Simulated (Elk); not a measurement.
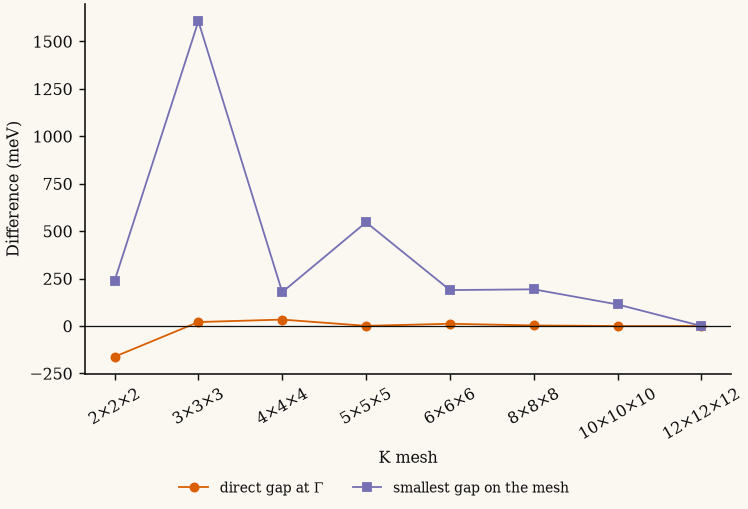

Gaps of rocksalt SnSe, space group Fm-3m (No. 225), 2 atoms in the primitive cell (cubic a = 6.020 Å) as the k mesh is raised, all else fixed. The plot shows differences from the last run. Method: PBE, all-electron APW+lo, no spin polarisation, no spin-orbit coupling, Fermi-Dirac smearing of 0.05 eV (Elk).

Question: How well are these gaps converged with the k mesh?

Answer: The direct gap at Γ starts −162 meV from the last run and stays within 10 meV of it from 8×8×8 on. The smallest gap on the mesh also hangs on how near the points fall to the band edges: over the last three meshes it lies between 0.389 and 0.582 eV, so it isn't settled to 10 meV.

```
  k mesh  direct gap at Γ (eV)  smallest gap on the mesh (eV)
   2×2×2                 6.342                          0.626
   3×3×3                 6.525                          1.995
   4×4×4                 6.538                          0.567
   5×5×5                 6.505                          0.935
   6×6×6                 6.516                          0.578
   8×8×8                 6.507                          0.582
10×10×10                 6.504                          0.502
12×12×12                 6.504                          0.389
```

Spin-orbit coupling is left out, which matters for Sn and Se. LDA, GGA and most meta-GGA functionals understate gaps. The usual form of SnSe is layered orthorhombic.

Time and hardware: 8 timed runs behind this took 5.7 to 23 s of wall time each (median 8.3 s), on 4 threads of Intel Xeon Platinum 8488C (Sapphire Rapids). Launch command: `OMP_NUM_THREADS=4 elk`. The hosts were shared, so the times are rough.
